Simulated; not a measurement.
Read the following structure.

```
B Gd
1.0
     3.31500    0.00000    0.00000
    -1.65750    2.87087    0.00000
     0.00000    0.00000    3.93600
B Gd
2 1
Direct
  0.33333 0.66667 0.50000
  0.66667 0.33333 0.50000
  0.00000 0.00000 0.00000
```

### Work out the structure from the coordinates.

The formula is GdB2. Space group: P6/mmm (No. 191). Lattice: primitive hexagonal. This arrangement goes by the name AlB₂ type. Counting shared atoms by their share gives 1 Gd, 2 B, or 3 atoms.

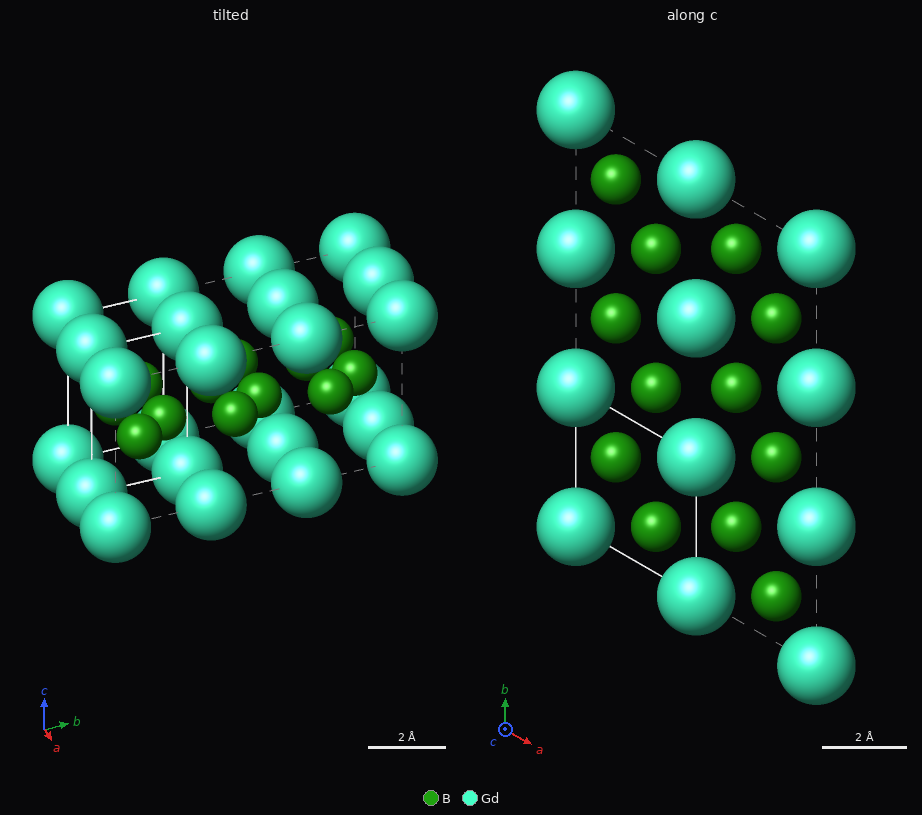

Spheres-only representation of a periodic structure, projected slightly off an axis and along the c axis. The drawing covers 2×3×1 cells, and the solid lines enclose one conventional unit cell. Colours: gadolinium teal, boron green.

It goes back to a structure as deposited in the Crystallography Open Database. Earlier steps of the study may have refined or changed the cell and positions. A calculation with the program used it as input.

The run behind this (6 atoms in its input) took 2.4 s on 2 threads (processor not recorded). The program was a development build.
